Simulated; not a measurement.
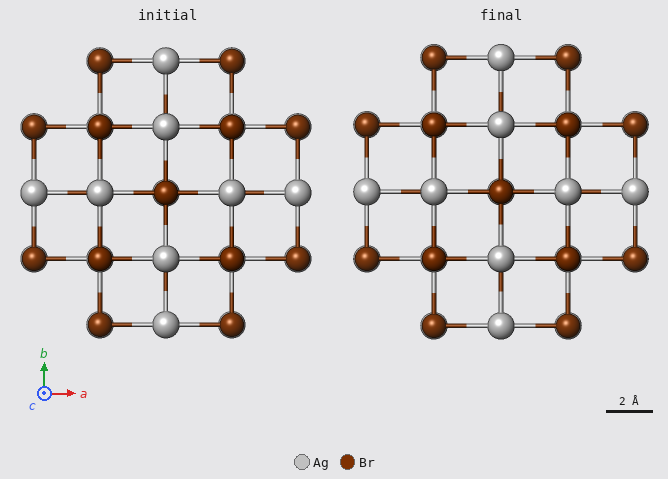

The structure of crystalline AgBr (set up in Fm-3m) before (left) and after (right) a relaxation, at one scale.

A ball-and-stick model of the conventional cell (4 times the calculation's cell), seen along the c axis. Lengths and directions refer to the drawn axes.

The run lets cell and atoms move.

The calculation used Kohn-Sham DFT of a periodic cell, PBE0, built-in PAW.

Input file:
```yaml
crystal:
  lattice:
    - [0.0, 2.87015, 2.87015]
    - [2.87015, 0.0, 2.87015]
    - [2.87015, 2.87015, 0.0]
  atoms:
    - { symbol: Ag, position: [0.0, 0.0, 0.0] }
    - { symbol: Br, position: [0.5, 0.5, 0.5] }
hamiltonian:
  xc: pbe0
  pseudopotentials: { kind: paw }
kpoints:
  mp_grid: { grid: [4, 4, 4] }
scf:
  occupations: { method: fermi_dirac, width: 0.05 }
output:
  forces: true
  stress: true
  write_density: true
  write_potential: true
  elf: true
  volumetric_format: npy
relax:
  f_tol: 0.01
  max_steps: 40
  cell: { stress_tol: 0.05 }
```

Launched with:
```bash
dft run input.yaml --threads 2 --pin off --max-ram 5632MiB --backend cpu --events-out ev --progress --plain --runs-dir out
```

**Summarise the run.**

No atom moves by more than 0.005 Å relative to the cell. The volume changes by +5.0 %, with a = b = c 5.740 → 5.835 Å (+1.7 %). Among the contacts that change: Ag–Br 2.870 → 2.918 Å. The space group stays Fm-3m (No. 225). After 2 accepted moves (3 points after the start) the energy has fallen by 7.6 meV per atom. All forces vanish by symmetry, so only the cell relaxes. The pressure goes from 2.16 to −0.04 GPa. The SCF was repeated once at an unchanged geometry on a basis and grid sized afresh for the cell, which shifted the energy by 0.8 meV per atom at most.

Time and hardware: the PBE0 cell relaxation behind this (2 atoms in its input) took 22 s (wall time) on 2 threads of Arm Neoverse V1, with a peak memory of 0.67 GiB. The host was shared, so the time is rough. The program was a development build.
